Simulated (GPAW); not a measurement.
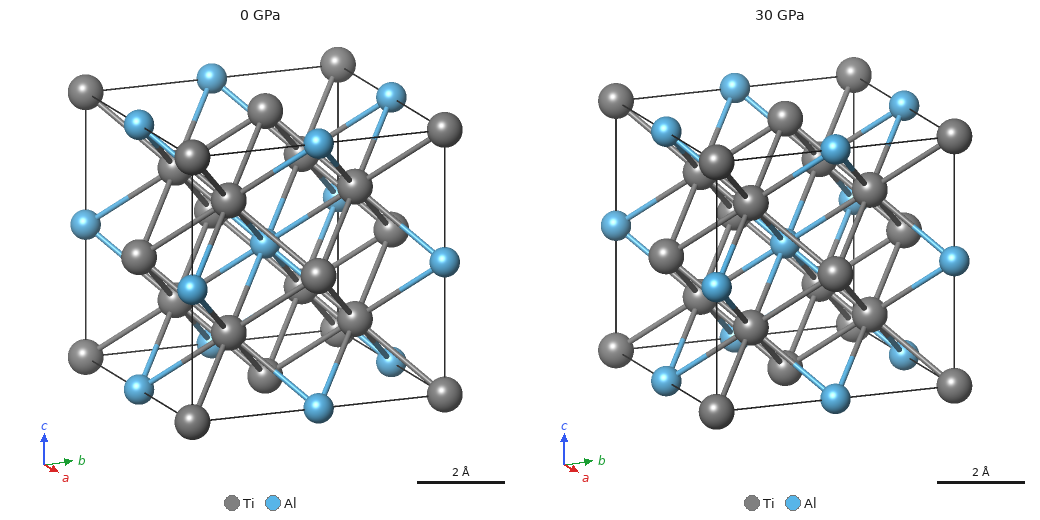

Ti₃Al, D0₃ (BiF₃ or Fe₃Al type), space group Fm-3m (No. 225), relaxed (cell and atoms) under a series of hydrostatic pressures; the conventional cell is drawn at the lowest and the highest, to one scale (sticks follow a distance rule). The start was a structure listed in the Materials Project. It needn't be the stable form of this composition.

Alike in all runs: GPAW 26.7.0; functional PBEsol; potentials PAW data sets generated in the run's folder for this functional; cutoff 600 eV; k mesh 7 × 7 × 7 on the run's cell of 4 atoms; occupations fermi-dirac, width 0.05 eV; no spin polarisation; no spin-orbit coupling.

```tsv
pressure (GPa)	volume (Å³/atom)	a (Å)
0.0	16.131	6.367
2.0	15.877	6.333
5.0	?	?
9.9	15.021	6.217
19.9	14.174	6.098
30.0	13.498	6.000
```

Question: Fit a third-order Birch-Murnaghan equation to the rows given and use it to fill in the volume that is left out.

Answer: The fit gives V0 = 16.13 Å³/atom, B0 = 122 GPa and B0′ = 3.6, which puts the volume at 5.0 GPa at 15.53 Å³/atom. The run gave volume 15.530 Å³/atom; a 6.287 Å.

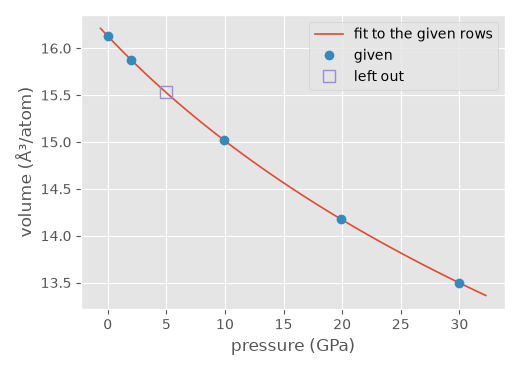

Volume against pressure, with the fit. The structure was kept in its own symmetry, so a change to another phase within this range wouldn't be seen.

Caveat: the grids may change between steps.

Run times: 6 timed runs behind this (PBEsol cell relaxation; inputs of 4 atoms) took 2.1 to 2.5 min of wall time each (median 2.3 min), on one thread of Arm Neoverse V2. The hosts were shared, so the times are rough.
